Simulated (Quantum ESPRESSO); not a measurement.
# Energy of Sb along an even scaling of the cell

System: Sb (Pm-3m, 1 atom in the cell).
Method: Kohn-Sham DFT of a periodic cell, r2SCAN, SG15 PBE 1.2, no spin polarisation (Quantum ESPRESSO 7.5).

The 7 runs differ only in the geometry, by an even scaling of the cell at fixed fractional positions. The structure derives from an entry of the Crystallography Open Database.

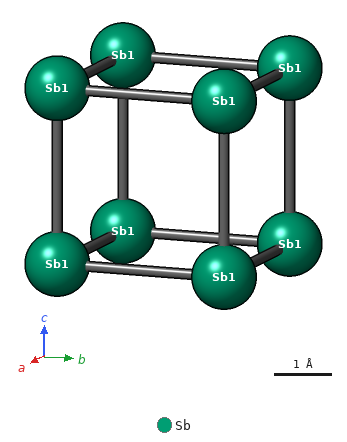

Figure 1. The structure of run 4 (ball-and-stick view of the cell of the calculation, seen slightly off an axis; atoms are numbered from 1 in the order of the input). An atom can appear more than once, as a periodic image.

## Input of run 4
```
&CONTROL
  calculation = 'scf'
  prefix = 'pwscf'
  outdir = './tmp'
  pseudo_dir = './pseudo'
  tstress = .true.
  disk_io = 'nowf'
/
&SYSTEM
  ibrav = 0
  nat = 1
  ntyp = 1
  ecutwfc = 70
  nbnd = 13
  input_dft = 'r2scan'
  occupations = 'smearing'
  smearing = 'fd'
  degauss = 0.00367493
  nosym = .true.
  nr1 = 36
  nr2 = 36
  nr3 = 36
/
&ELECTRONS
  conv_thr = 1d-08
  electron_maxstep = 120
  mixing_beta = 0.5
/
ATOMIC_SPECIES
Sb   121.7600 Sb_ONCV_PBE-1.2.upf
CELL_PARAMETERS angstrom
   3.1600000000    0.0000000000    0.0000000000
   0.0000000000    3.1600000000    0.0000000000
   0.0000000000    0.0000000000    3.1600000000
ATOMIC_POSITIONS crystal
Sb     0.0000000000    0.0000000000    0.0000000000
K_POINTS automatic
6 6 6 0 0 0
```

Command:
```bash
OMP_NUM_THREADS=1 mpirun -n 2 pw.x -nk 2 -in pw.in > pw.out
```

Run 3 differs from it as follows:
```diff
-   3.1600000000    0.0000000000    0.0000000000
-   0.0000000000    3.1600000000    0.0000000000
-   0.0000000000    0.0000000000    3.1600000000
+   3.1387913073    0.0000000000    0.0000000000
+   0.0000000000    3.1387913073    0.0000000000
+   0.0000000000    0.0000000000    3.1387913073
```

## Results, with one run withheld

| run | volume per atom (Å³) | free energy per atom, from the lowest run given (meV) | pressure (GPa) |
| --- | --- | --- | --- |
| 1 | 29.661 | 0.00 | −0.83 |
| 2 | 30.292 | 5.16 | −1.85 |
| 3 | 30.923 | ? | ? |
| 4 | 31.554 | 26.97 | −3.70 |
| 5 | 32.186 | 43.04 | −4.50 |
| 6 | 32.817 | 62.05 | −5.20 |
| 7 | 33.448 | 83.68 | −5.83 |

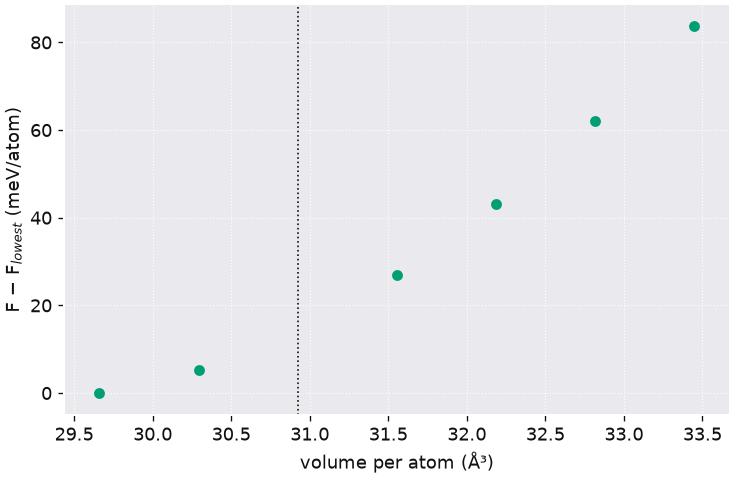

Figure 2. Free energy per atom of the runs given; the dotted line marks run 3.

Estimate the energy of run 3 from the others.

A cubic polynomial in V^(−2/3) (the Birch–Murnaghan form), fitted to the 6 runs given, misses them by at most 0.03 meV per atom. With x = V^(−2/3) − 0.10002 Å⁻², it reads F = 28.368 − 11072 x + 1.0535e+06 x² − 1.7749e+06 x³ (meV per atom). At run 3 it gives 14.26 meV per atom, and the run itself gives 14.25. The slope of the fit gives a pressure −dF/dV of −2.79 GPa there, and the run prints −2.81 GPa. The fit has no minimum inside this range.

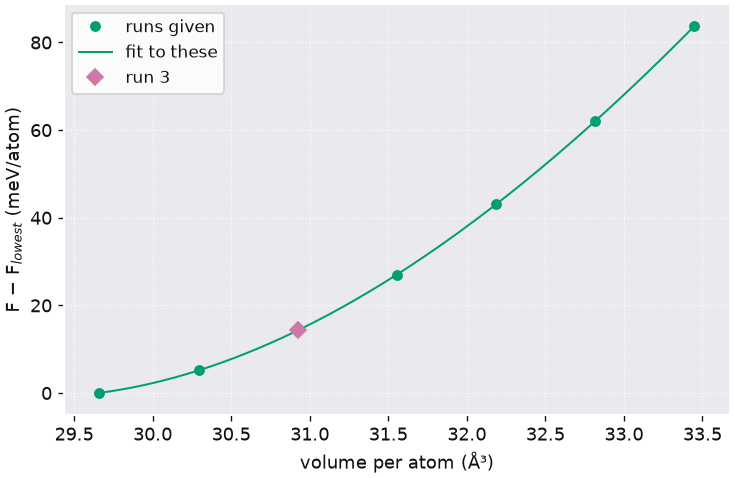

Figure 3. The fit and the withheld run.

## Some lines of the output (run 3)
```
[...]
     unit-cell volume          =     208.6815 (a.u.)^3
     number of k points=   112  Fermi-Dirac smearing, width (Ry)=  0.0037
     total energy              =    -140.28809872 Ry
     total energy              =    -140.37282916 Ry
     total energy              =    -140.37643040 Ry
     total energy              =    -140.37658984 Ry
     total energy              =    -140.37661543 Ry
     total energy              =    -140.37661660 Ry
     total energy              =    -140.37661672 Ry
     the Fermi energy is    11.5763 ev
!    total energy              =    -140.37661672 Ry
     The total energy is F=E-TS. E is the sum of the following terms:
     Computing stress (Cartesian axis) and pressure
          total   stress  (Ry/bohr**3)                   (kbar)     P=      -28.15
```

Notes: Further notes kept with the run: potentials made for another functional. Points of doubt noted for this run: coarse mesh; potentials made for another functional.

Cost: 7 timed runs behind this (r2SCAN single point) took 74 to 88 s of wall time each (median 84 s), on 2 MPI ranks of Intel Xeon Platinum 8259CL (Skylake/Cascade Lake). The hosts were shared, so the times are rough.
